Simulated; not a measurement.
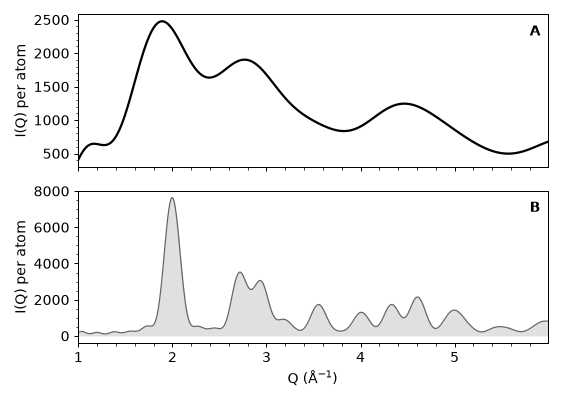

X-ray scattering of spheres cut from the crystal structure of SnSb₂Te₄ (R-3m, a = 4.274 Å, b = 4.274 Å, c = 41.356 Å, α = 90.00°, β = 90.00°, γ = 120.00°), calculated atom by atom with the Debye equation (B = 0.5 Å², no relaxation of the surface). Structure used: a calculation's input based on an entry of the Crystallography Open Database (the cell may be rescaled by a few per cent).

The spheres are 10 and 36 Å across. Which curve is which?

curve A: 10 Å (19 atoms); curve B: 36 Å (793 atoms). Peak widths go roughly as 2π/D, so the largest sphere has the sharpest peaks.

Index the main peaks of the largest sphere.

Q ≈ 2.00 Å⁻¹: 107; Q ≈ 2.72 Å⁻¹: 0 1 14; Q ≈ 2.93 Å⁻¹: 110; Q ≈ 3.55 Å⁻¹: 027; Q ≈ 4.01 Å⁻¹: 2 0 14; Q ≈ 4.33 Å⁻¹: 1 1 21.

Time and hardware: the run behind this (7 atoms in its input) took 81 s (wall time) on 2 threads of Arm Neoverse V1, with a peak memory of 0.59 GiB. The host was shared with other jobs. The program was a development build.
